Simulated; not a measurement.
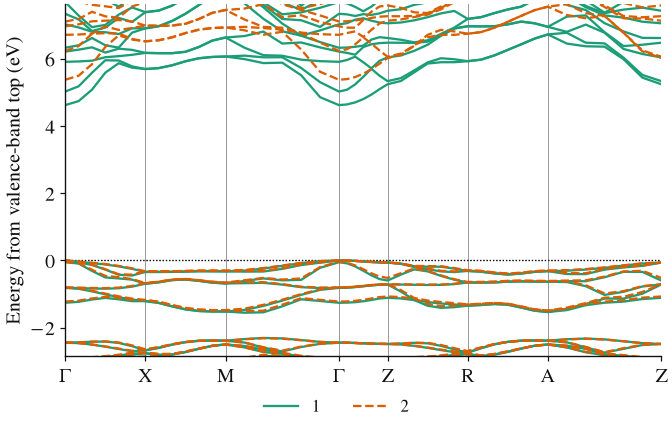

Band structures of BaBrF, space group P4/nmm (No. 129), 6 atoms in the cell (a = 4.508 Å, c = 7.441 Å (tetragonal axes)), by two methods on the same cell. Each is counted from its own valence-band top.

Q: Which curve is which? The methods: r2SCAN, LDA.

A: 1 is LDA; 2 is r2SCAN. LDA gives a gap of 4.62 eV along the path and r2SCAN gives a gap of 5.38 eV along the path.

Settings. LDA: all-electron LAPW, no spin polarisation, no spin-orbit coupling, 6×6×4 k mesh, Fermi-Dirac smearing of 0.05 eV. r2SCAN: all-electron LAPW, no spin polarisation, no spin-orbit coupling, 6×6×4 k mesh, Fermi-Dirac smearing of 0.05 eV.

Spin-orbit coupling is left out, which matters for Br. LDA, GGA and most meta-GGA functionals understate gaps.

Wall times with 6 atoms in the input: LDA band structure, 27 s; r2SCAN band structure, 28 s. They ran on 4 threads of AMD EPYC 7R43 (Zen 3). This isn't a like-for-like benchmark. The hosts were shared, so the times are rough. The program was a development build.
